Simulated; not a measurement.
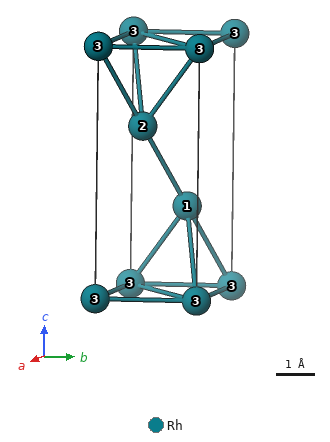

*The structure as given in the input (ball-and-stick view of the reduced cell, seen slightly off an axis; atoms are numbered from 1 in the order of the input). An atom can appear more than once, as a periodic image.*

Near neighbours in the periodic cell (some may lie outside the picture): Rh has 12 Rh at 2.68 to 2.82 Å.

## Single-point calculation, with input and output: Rh

System: Rh (P-1, 3 atoms in the cell).
Method: DFT, PBE, plane waves, PAW, no spin polarisation.

The structure derives from a Materials Project entry. Figures and captions count atoms from 1; the log counts them from 0 in places.

## Input file
```yaml
crystal:
  lattice:
    - [4.643296859, -1.63148e-05, -0.013822353]
    - [-3.87103e-05, 11.0172125507, -0.0260076669]
    - [2.3191541798, 1.0997382198, 0.8346198118]
  atoms:
    - { symbol: Rh, position: [0.3333333333, 0.6666666667, 0.0] }
    - { symbol: Rh, position: [0.6666666667, 0.3333333333, 0.0] }
    - { symbol: Rh, position: [0.0, 0.0, 0.0] }
basis:
  ecutwfc: 420
kpoints:
  mp_grid: { grid: [8, 4, 40] }
hamiltonian:
  xc: pbe
scf:
  occupations: { method: gaussian, width: 0.1 }
  algorithm: density_mixing
output:
  forces: true
  eigenvalues: true
  stress: true
```

Command:
```bash
dft run input.yaml --threads 8 --pin off --max-ram 28672MiB --backend cpu --events-out ev --progress --plain --runs-dir out
```

## Log
```
basis.fft_grid_basis auto: the FFT boxes are laid along the combinations [[1, 0, -1], [3, 1, -6], [0, 0, 1]] of the cell's own vectors, 2.708, 6.729 and 2.699 Å long. The dense box has 20×64×20 points. Along the cell's own vectors, as sized, it would have 32×75×20, 1.88 times as many. basis.fft_grid_basis: typed keeps the cell's own vectors: state it where this run's energies or levels are differenced outside the engine with another run's, or held beside a run that keeps those vectors.
Engine: dft, x86_64-unknown-linux-gnu
Pseudopotentials: kind: paw
Pseudopotential: Rh, paw, valence charge 17, recommended cutoff 420 eV (normal), Rh.paw
Functional definition: PBE
  parameter kappa = 0.804
  parameter beta = 0.06672455060314922
  exchange = pbe_x(kappa = kappa, mu = beta*pi^2/3)
  correlation = pbe_c(beta = beta)
Crystal: 3 atoms, lattice volume = 43.182 Å³
Basis set: ecut = 420 eV, 851 PW (Γ), FFT grids on a1−a3, 3a1+a2−6a3, a3, exchange–correlation on 40×128×40 points (8 copies of the dense FFT grid, shifted against one another)
Bands: 31, of which v1, the nominal top of the filled ones, is band 26 counted from 1 (25 counted from 0)
Symmetry: 6 space group operations
Space group: P-1 (ITA 2), of the structure as read, at distance tolerance 3.5e-5 Å
k-points: 644 of 1280
Non-local potential: Rh, projectors of the file, l = 0: 3, l = 1: 2, l = 2: 2, l = 3: 1
PAW form: soft (Blöchl's): semilocal exchange-correlation on the pseudo side does not see the compensation charge
PAW one-centre angular grid: Rh, 590 points (default); XC on 64 Gauss nodes
Initial density: superposition of atomic densities (neutral atoms: chi_scale 0, normalization atom), corrected by the library's trained network
Initial wavefunctions: pseudopotential atomic-orbital guess
Functional: x = pbe(κ = 0.804, μ = 0.2195149727645171), c = pbe(β = 0.06672455060314922)
SCF iter   1: F=—  HF=-19208.567340 eV  |F-HF|=—  |Δ(HF+E_count)|=         —  Δρ=4.17e-3  dr2=1.33e-3  ethr=1.77e-3  ⟨swp⟩=5.0  Hψ=66995  notcnv=0
preconditioner: auto → Kerker (q_TF=auto, 2.805 Å⁻¹)  [metal: Δε(μ)=0.003 eV  Ē_g=6.485 eV  σ=0.100 eV  W_gap=0.02  n_scr=14 (ndim 8)  ℏωp=29.4 eV  f_vac=0.000  D(μ)=4.44/eV (n_scr^D=50)]
SCF iter   2: F=—  HF=-19208.569884 eV  |F-HF|=—  |Δ(HF+E_count)|=   2.54e-3  Δρ=2.14e-3  dr2=3.38e-4  ethr=2.60e-6  ⟨swp⟩=3.0  Hψ=45378  notcnv=0
SCF iter   3: F=—  HF=-19208.569994 eV  |F-HF|=—  |Δ(HF+E_count)|=   1.10e-4  Δρ=3.21e-4  dr2=1.85e-5  ethr=6.63e-7  ⟨swp⟩=2.2  Hψ=29505  notcnv=0
SCF iter   4: F=—  HF=-19208.569993 eV  |F-HF|=—  |Δ(HF+E_count)|=   1.83e-6  Δρ=9.17e-5  dr2=2.45e-6  ethr=3.62e-8  ⟨swp⟩=2.4  Hψ=31542  notcnv=0
SCF iter   5: F=—  HF=-19208.569993 eV  |F-HF|=—  |Δ(HF+E_count)|=   4.67e-8  Δρ=2.04e-5  dr2=1.18e-7  ethr=4.80e-9  ⟨swp⟩=2.3  Hψ=26042  notcnv=0
SCF iter   6: F=-19208.569993 eV  HF=-19208.569993 eV  |F-HF|=1.33e-9  |Δ(HF+E_count)|=   1.25e-9  Δρ=5.10e-6  dr2=4.02e-9  ethr=1.96e-10  ⟨swp⟩=5.4  Hψ=65098  notcnv=0
SCF 1 converged in 6 iterations: F = -19208.569993 eV  dr2 = 4.02e-9
  greatest PAW one-centre occupation: 1.000 electrons in one spin orbital (limit 2), on the Rh atom at site 2 (counted from 0), in its partial waves of l = 0
SCF converged after 6 iterations
Free energy (F): -19208.569993 eV
Harris-Foulkes:  -19208.569993 eV  (|F-HF|=1.33e-9)
Internal energy: -19208.547770 eV  (E = F + TS)
E sigma→0 (E₀):  -19208.558882 eV
Entropy (-TS):   -0.022222 eV (-7.407 meV/atom)
Fermi energy:    21.091423 eV
--- Per-component energies (eV) ---
  E_band       = -312.570815
  E_kinetic    = 1716.327775
  E_local      = -4861.893524  (includes V_loc(G=0)·N_el)
  E_nonlocal   = 1063.928899
  E_hartree    = 1708.030425
  E_xc         = -664.345940
  E_vxc        = -833.857551  (∫ρ·V_xc dr)
  E_paw        = -10760.616543  (= ΣΔE_a)
  E_vpaw       = -813.140793  (= ΣTr[D̂ρ^β])
  E_aug_tail   = 0.002620  (compensation charges beyond the density's cutoff)
  E_ewald      = -7409.981482
  E_smearing   = -0.022222  (= −TS)
  E_closure    = -0.000000  (closes the sum)
  Σ components = -19208.569993   (vs F -19208.569993, Δ=0.00e0)
--- Forces (eV/Å), atoms counted from 1 ---
  atom   1  Rh     0.00000000     0.00000000     0.00000000
  atom   2  Rh    -0.00000000    -0.00000000    -0.00000000
  atom   3  Rh     0.00000000     0.00000000     0.00000000
  max |Σ_I F_I| component: 3.30e-27 eV/Å
--- Stress (GPa, compression-positive) ---
       -0.080584      -1.293978       0.002738
       -1.293979     -15.230276       0.041866
        0.002738       0.041866       0.000862
  P = ⅓ Tr σ = -5.1033 GPa (-51.033 kbar)
--- Band table (eV; the first three rows and the last of 644) ---
  k-point 0: bands = ["-57.6360", "-57.5671", "-57.5671", "-25.6287", "-25.6287", "-25.2501", "-25.2501", "-25.1902", "-25.1902", "-25.1731", "-25.1534", "-25.1442", "13.4775", "15.4748", "15.4748", "17.8153", "18.1707", "18.1707", "18.4339", "18.4512", "18.6650", "18.6650", "19.2266", "19.2266", "19.8912", "20.4887", "20.7743", "20.7743", "20.9965", "20.9965", "32.9785"]
  k-point 1: bands = ["-57.6319", "-57.5811", "-57.5541", "-25.7095", "-25.5263", "-25.2727", "-25.2311", "-25.1956", "-25.1952", "-25.1798", "-25.1713", "-25.1553", "13.6460", "15.4316", "15.4940", "17.9021", "18.0605", "18.2047", "18.3266", "18.3387", "18.5117", "18.5888", "18.8243", "19.8551", "19.9130", "20.3966", "20.4251", "20.7743", "21.1417", "21.7296", "31.3261"]
  k-point 2: bands = ["-57.6202", "-57.5936", "-57.5440", "-25.7534", "-25.4240", "-25.2975", "-25.2432", "-25.2214", "-25.2119", "-25.2030", "-25.1997", "-25.1652", "14.1273", "15.2653", "15.5778", "17.6126", "17.8816", "18.0605", "18.1388", "18.3692", "18.6220", "18.7100", "19.0145", "19.8670", "19.9404", "19.9722", "20.1846", "20.8265", "21.4903", "23.0089", "29.9283"]
  k-point 643: bands = ["-57.5417", "-57.5417", "-57.5035", "-25.7476", "-25.6948", "-25.6948", "-25.4444", "-25.3901", "-25.3164", "-25.3164", "-25.2848", "-25.2848", "15.1979", "15.5428", "15.9597", "15.9597", "17.6778", "17.6778", "18.7812", "18.7812", "18.9620", "18.9620", "21.5570", "21.7138", "21.7138", "21.8672", "22.2216", "24.4062", "24.4062", "24.8001", "29.2626"]
```

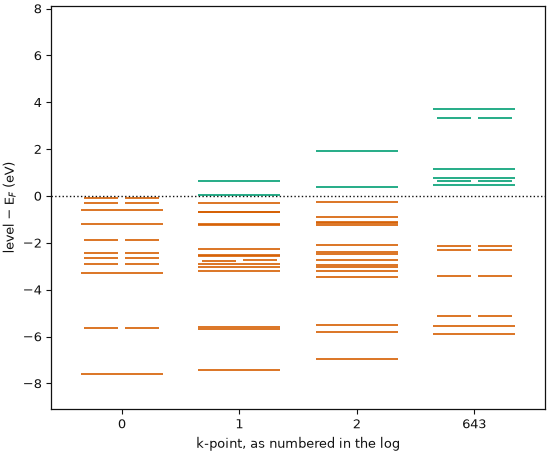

*Kohn–Sham levels near the Fermi level (dotted) at the few k-points that the log prints; levels within 0.02 eV of each other stand side by side.*

The system is metallic on the full mesh.

## Key numbers

| quantity | value |
| --- | --- |
| outcome | converged |
| space group (tolerance 0.01 Å) | P-1 (2) |
| electrons treated | 51 |
| free energy | −19208.5700 eV |
| Fermi energy | 21.091 eV |
| gap on the k-point mesh | none (metallic) |
| pressure | −5.10 GPa |
| largest force (length of the vector) | under 0.001 eV/Å |
| hardware | 8 threads of Intel Xeon (Granite Rapids), 32 GiB of memory available, shared host |
| wall time | 2.9 s (CPU time 18 s) |
| peak memory | 0.9 GiB |

## Notes

Settings noted for this run: scf.algorithm set to density_mixing. The k-point mesh may be coarse for a cell of this size, so the results may not be converged.
